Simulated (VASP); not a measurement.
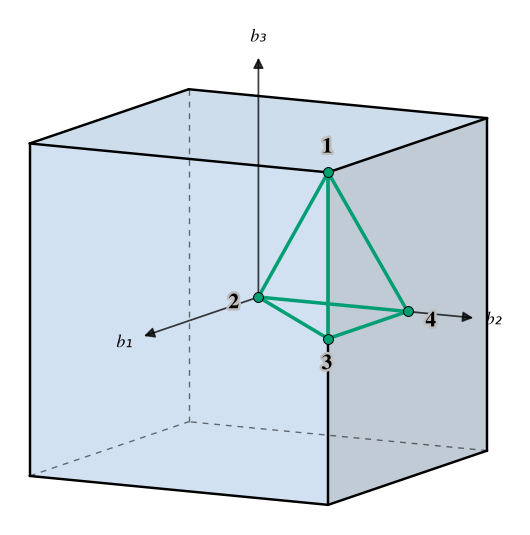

Crystal: HfCo, the geometry relaxed with VASP Kohn-Sham DFT of a periodic cell, r2SCAN, VASP PAW PBE potentials, recommended in VASP 6.6.1. The first Brillouin zone of a simple cubic lattice (cP; extended symbol cP2) is drawn with its special points numbered. Geometry calculated from the standardised cell; symmetry tolerance 0.002 Å.

a = 3.121 Å, b = 3.121 Å, c = 3.121 Å, α = 90.00°, β = 90.00°, γ = 90.00°.

Labels and path follow the convention of Hinuma et al. (2017), as computed by seekpath; the arrows show the directions of the reciprocal primitive vectors b₁, b₂, b₃, in which coordinates are given.

Q: Which special point is each number?

A:
```csv
no.,label,coordinates
1,R,"(1/2, 1/2, 1/2)"
2,Γ,"(0, 0, 0)"
3,M,"(1/2, 1/2, 0)"
4,X,"(0, 1/2, 0)"
```

Cost: the r2SCAN cell relaxation behind this (2 atoms in its input) needed 24 min of wall time on one MPI rank of Intel Xeon Platinum 8259CL (Skylake/Cascade Lake). Launch command: `mpirun -np 1 vasp_std > vasp.out`. The host was shared with other jobs.
